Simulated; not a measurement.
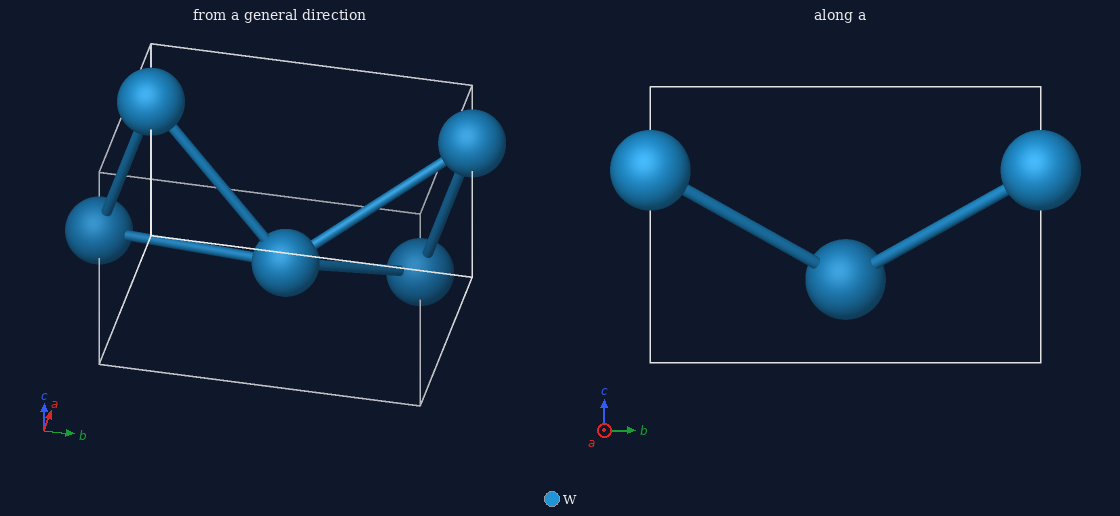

A ball-and-stick picture of a crystal structure, seen from a general direction and along the a axis. The edges of the conventional unit cell are marked.

The box has a = 2.871 Å, b = 4.060 Å, c = 2.871 Å, α = 90.00°, β = 90.00°, γ = 90.00°.

Contacts drawn as bonds: W–W up to 3.06 Å (cut-off distances).

### How many atoms does the box hold, once sharing is allowed for?

2 (tungsten), counting shared atoms by their share.

### Space group?

Pmmn (No. 59), with W on 2a.

The cell started as a structure as deposited in the Crystallography Open Database. The cell was then strained or its atoms displaced on purpose. A calculation with the program used it as input.

At this level of theory the run's own cell isn't at rest (stretched, at -8 GPa), so its distances can differ from those at equilibrium, the more so the softer the solid.

Time and hardware: the PBEsol single point behind this (2 atoms in its input) took 6.4 s of wall time on 2 threads of Arm Neoverse V2, with a peak memory of 0.52 GiB. The host was shared with other jobs. The program was a development build.
